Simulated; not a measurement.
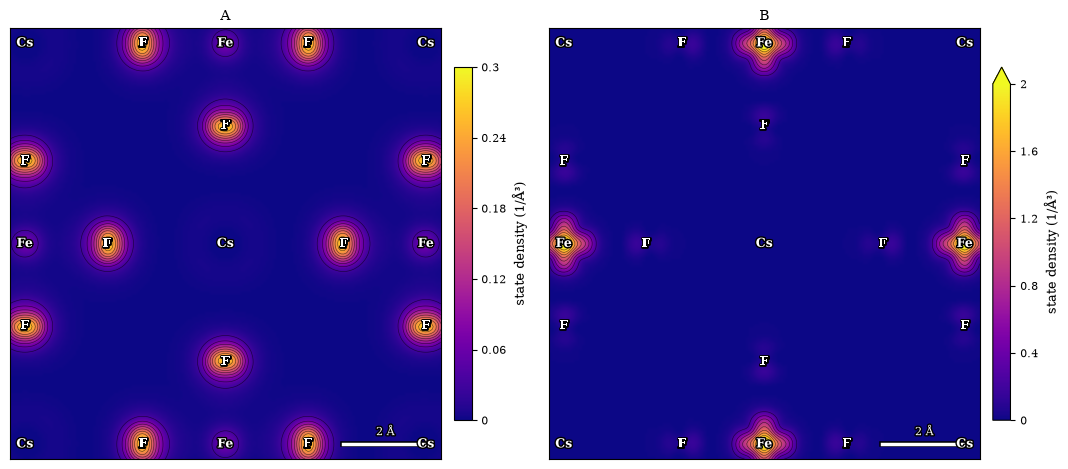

Cs3FeF6: densities of the states in two energy windows, on the (100) plane of the conventional cell.

Space group Fm-3m; not relaxed (largest force 0.4 eV/Å); the calculation finds a residual pressure of about 3 GPa at this fixed cell; spin-polarised. Net moment 5.0 μB in the 10-atom cell of the calculation; other magnetic orders weren't tried. Effective Hubbard U: 5.3 eV on Fe d. The cell comes from a database of computed structures, not from a measurement.

These are results of DFT PBE+U, scalar-relativistic, plane waves, PAW, not measurements.

In a PAW calculation such maps are meaningful between the atoms, not at the nuclei.

The windows, about the valence-band maximum, are −4.2 to −0.9 eV and +4.35 to +4.58 eV. Which panel shows which?

Answer. Panel A: −4.2 to −0.9 eV, a separate group of bands, mainly F 2p (90 %).
Panel B: +4.35 to +4.58 eV, a separate group of bands, mainly Fe 3d (75 %) and F 2p (20 %).
The characters are Löwdin shares on a minimal set of atomic orbitals.

Time and hardware: of two timed runs behind this (inputs of 10 atoms), the shorter took 25 s of wall time and the longer 83 s, on 2 threads of Arm Neoverse N1. The hosts were shared, and the program was a development build.
